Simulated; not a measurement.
System: YPt₃, space group Pm-3m (No. 221).

Structure:
```
Y Pt
1.0
     4.09592    0.00000    0.00000
     0.00000    4.09592    0.00000
     0.00000    0.00000    4.09592
Y Pt
1 3
Direct
  0.00000 0.00000 0.00000
  0.00000 0.50000 0.50000
  0.50000 0.00000 0.50000
  0.50000 0.50000 0.00000
```

Calculation: third-order Birch-Murnaghan fit to density functional energies at scaled volumes of the given relaxed cell, shape and atoms relaxed at each volume (as far as symmetry leaves them free); energies count from the fitted minimum; plane waves with PAW datasets, Γ-centred k mesh. Level: r2SCAN, no spin polarisation.

- wave cutoff: 500 eV
- k mesh: 10×10×10
- occupations: Gaussian
- smearing width: 0.1 eV

Predict the energy above the minimum against volume. The volume takes the values 15.117, 15.633, 16.148, 16.663, 17.179, 17.694, 18.210, 18.897 Å³/atom.

A third-order Birch–Murnaghan fit gives V0 = 17.18 Å³/atom, B0 = 185 GPa and B′ = 5.1. The energy above the minimum is 184.0 meV/atom at volume 15.117 Å³/atom and 81.9 meV/atom at 18.897 Å³/atom; the lowest computed point is at volume 17.179 Å³/atom (0.0 meV/atom). The solid is metallic at every point.

| volume (Å³/atom) | energy above the minimum (meV/atom) |
| --- | --- |
| 15.117 | 184.0 |
| 15.633 | 96.6 |
| 16.148 | 40.1 |
| 16.663 | 9.4 |
| 17.179 | 0.0 |
| 17.694 | 8.5 |
| 18.210 | 31.8 |
| 18.897 | 81.9 |

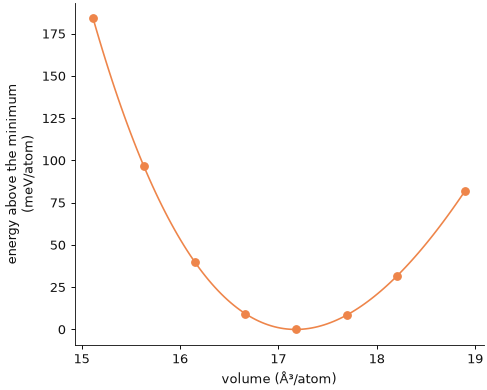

Wall time of the runs with 4 atoms in the input, where recorded: r2SCAN single point (7 runs), 17 to 24 s each; r2SCAN cell relaxation, 94 s. They ran on one thread of Arm Neoverse V1. Launch command: `dft run input.yaml --threads 1 --pin off --max-ram 2560MiB --backend cpu --events-out ev --progress --plain --runs-dir out`. The times give a sense of scale, and aren't a controlled comparison. The hosts were shared with other jobs. The program was a development build.
